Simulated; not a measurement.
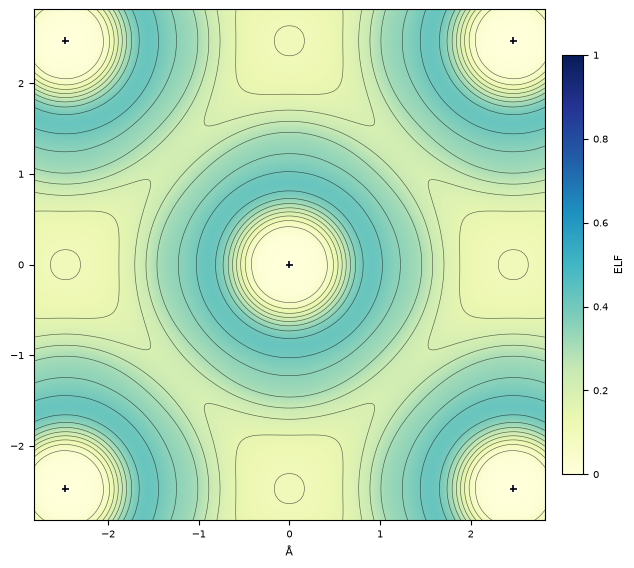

The ELF on a plane through atoms (crosses mark nuclei in the plane).

Method: DFT PBEsol, scalar-relativistic, plane waves, PAW.

Candidates:
A. Pb, a = 4.94 Å, b = 4.94 Å, c = 4.94 Å, α = 90.00°, β = 90.00°, γ = 90.00°. Space group Fm-3m.
B. MnSe, a = 4.97 Å, b = 4.97 Å, c = 4.97 Å, α = 90.00°, β = 90.00°, γ = 90.00°. Space group F-43m; computed pressure about 25 GPa in this cell; the program warned that a starting moment wasn't kept; spin-polarised, but the moments vanished.
C. NbPd3, a = 3.95 Å, b = 3.95 Å, c = 8.12 Å, α = 90.00°, β = 90.00°, γ = 90.00°. Space group I4/mmm; changed on purpose from its base cell (volume × 1.06, shape and atoms relaxed); computed pressure about −11 GPa in this cell; computed without spin polarisation.

**Which system is this?**

Candidate A: Pb on the (100) plane of the conventional cell, which holds Pb. Pb–Pb (3.49 Å): the ELF is about 0.20 at the midpoint: no localised pair shows between them.

Time and hardware: 3 timed runs behind this took 4.2 s to 3.3 min of wall time each, on one thread of Arm Neoverse V1. For example: PBEsol single point, 4.2 s; PBEsol fixed-volume relaxation (4 atoms), 2 min. This isn't a like-for-like benchmark. The hosts were shared, and the program was a development build.
